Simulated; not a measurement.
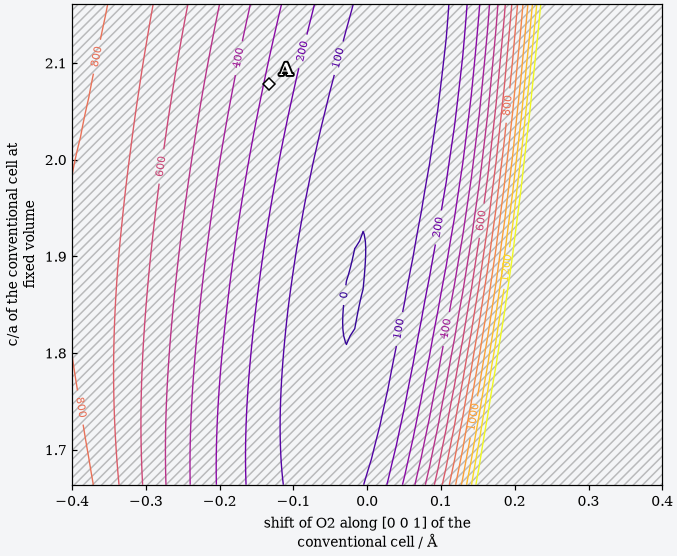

SrO₂ (I4/mmm, No. 139; 3 atoms in the cell). The energy is mapped over a free internal coordinate and the cell. The first coordinate is: shift of O2 along [0 0 1] of the conventional cell, Cartesian (0 0 1), its symmetry partners moved as symmetry demands (measured in the relaxed cell); the second: c/a of the conventional cell at fixed volume. Nothing is relaxed (all other coordinates fixed). Grid: 7 × 7 points. At 8 points there is no value (left out of the scan, as a rule where atoms come close). Points are written as (first, second). Energies are in meV/atom, from the lowest grid point. The band gap closes in part of the range. The calculation used DFT PBE, scalar-relativistic, plane waves, PAW. Settings: cutoff 520 eV, k-mesh 10×10×10, gaussian smearing 0.05 eV, no spin polarisation.

In the figure: contour lines labelled in meV/atom (none above 1300), hatched blanks where no value was computed, the point A. Between grid points the surface is interpolated.

Is A at rest? If not, where is it pushed?

Answer. A, at (−0.133 Å, 2.078), is not a stationary point. The computed force is 2400 meV/atom for each Å towards larger values of the first coordinate and 660 meV/atom for each unit towards smaller values of the second coordinate.

Run time: the run behind this (3 atoms in its input) needed 3.8 min (wall time) on one thread of Arm Neoverse V1. Launch command: `dft run input.yaml --threads 1 --pin off --max-ram 2048MiB --backend cpu --events-out ev --progress --plain --runs-dir out`. The host was shared, and the program was a development build.
